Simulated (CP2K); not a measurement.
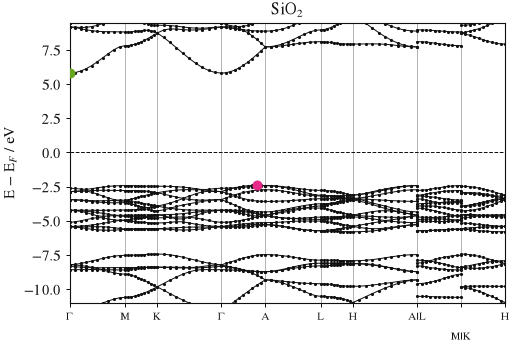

Describe the figure.

Band structure of SiO2, space group P6_422 (No. 181), 9 atoms in the cell (a = 5.061 Å, c = 5.541 Å (hexagonal axes)). CP2K; TASK, POTENTIAL_UZH Si GTH-SCAN-q4, O GTH-SCAN-q6; TZVP-MOLOPT-SCAN-GTH basis, no spin polarisation, no spin-orbit coupling, 6×6×5 k mesh, Fermi-Dirac smearing of 0.01 eV. Energies are counted from the Fermi level.

An insulator. The gap along this path is 8.21 eV and indirect, from the valence-band top between Γ and A to the conduction-band bottom at Γ; the smallest direct gap is 8.42 eV, at Γ. At M the top valence band lies only 0.01 eV lower. The top valence band spans 0.7 eV and the lowest conduction band 2.9 eV. The direct gaps are 8.42 eV at Γ, 10.88 eV at L and 11.05 eV at H.

The potentials were made for another functional. The basis of atomic orbitals isn't converged, which shifts gaps and empty levels. The usual form of SiO2 is α-quartz.

Timing: the TASK band structure behind this (9 atoms in its input) took 55 s of wall time on 3 MPI ranks of Arm Neoverse V2. The command was `OMP_NUM_THREADS=1 mpirun -n 3 cp2k.psmp -i sio2_bands.inp -o sio2_bands.out`. The host was shared, so the time is rough.
